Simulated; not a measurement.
The calculation's input:

```
crystal:
  lattice:
    - [1.9537496344, 1.1279978773, 6.383653157]
    - [-1.9537496344, 1.1279978773, 6.383653157]
    - [0.0, -2.2559957547, 6.383653157]
  atoms:
    - { symbol: Se, position: [0.62452694, 0.62452694, 0.62452694] }
    - { symbol: Zn, position: [0.49637739, 0.49637739, 0.49637739] }
    - { symbol: Zn, position: [0.00374386, 0.00374386, 0.00374386] }
    - { symbol: S, position: [0.12535081, 0.12535081, 0.12535081] }
hamiltonian:
  xc: r2scan
  pseudopotentials: { kind: paw }
kpoints:
  mp_grid: { grid: [8, 8, 8] }
  band_path:
    path:
      - [[0.0, 0.0, 0.0], [0.5, 0.0, 0.0], [0.5, 0.1874821616, -0.1874821616]]
      - [[0.8125178384, 0.5, 0.1874821616], [0.5, 0.5, 0.5], [0.0, 0.0, 0.0], [0.3437410808, 0.0, -0.3437410808]]
      - [[0.6562589192, 0.3437410808, 0.0], [0.5, 0.5, 0.0], [0.6562589192, 0.6562589192, 0.1874821616], [0.5, 0.5, 0.5]]
      - [[0.5, 0.0, 0.0], [0.8125178384, 0.3437410808, 0.3437410808]]
    npoints: 14
scf:
  occupations: { method: fermi_dirac, width: 0.05 }
  n_extra_bands: 10
output:
  forces: true
  stress: true
  eigenvalues: true
  fatbands: false
  write_density: true
  write_potential: true
  elf: true
  volumetric_format: npy
```

Launched as:

```sh
dft run input.yaml --threads 2 --pin off --max-ram 5632MiB --backend cpu --events-out ev --progress --plain --runs-dir out
```

Below, planes, directions and counts refer to the conventional cell (a = 3.91 Å, b = 3.91 Å, c = 19.15 Å, α = 90.00°, β = 90.00°, γ = 120.00°).

Space group R3m; a structure from a database of computed crystals, not necessarily the ambient phase.

These are results of Kohn-Sham DFT of a periodic cell, r2SCAN, built-in PAW, not measurements.

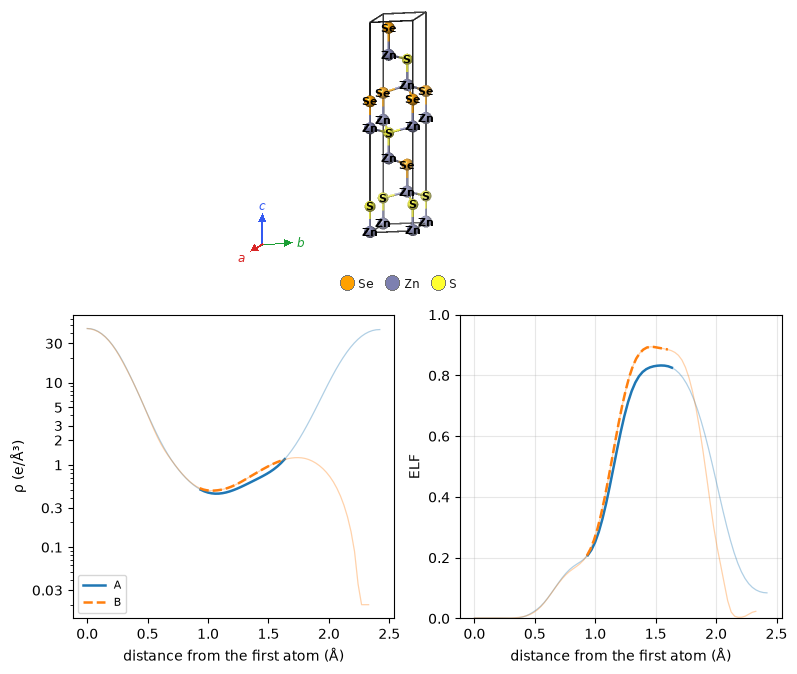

Zn$_{2}$SeS. Valence charge density (pseudo) and electron localisation function along straight lines between neighbouring atoms. Thin, pale parts lie inside the atomic spheres. The structure is drawn too.

The density is the valence pseudo-density of a PAW calculation; it isn't the true density close to the nuclei.

> Which curve belongs to which contact (Zn–S and Zn–Se)? The first atom named is at distance zero.

Curve A: Zn–Se (2.42 Å): ρ is about 0.49 e/Å³ halfway; the ELF is about 0.60 at the midpoint. Curve B: Zn–S (2.33 Å): ρ at the midpoint is about 0.53 e/Å³; the ELF peaks at about 0.90 in the valence shell of S, 0.9 Å from its nucleus, and is about 0.60 at the midpoint.

A run of the r2SCAN band structure behind this (4 atoms in its input) took 50 s of wall time on 2 threads of Arm Neoverse V1, with a peak memory of 0.69 GiB. The host was shared, and the program was a development build.
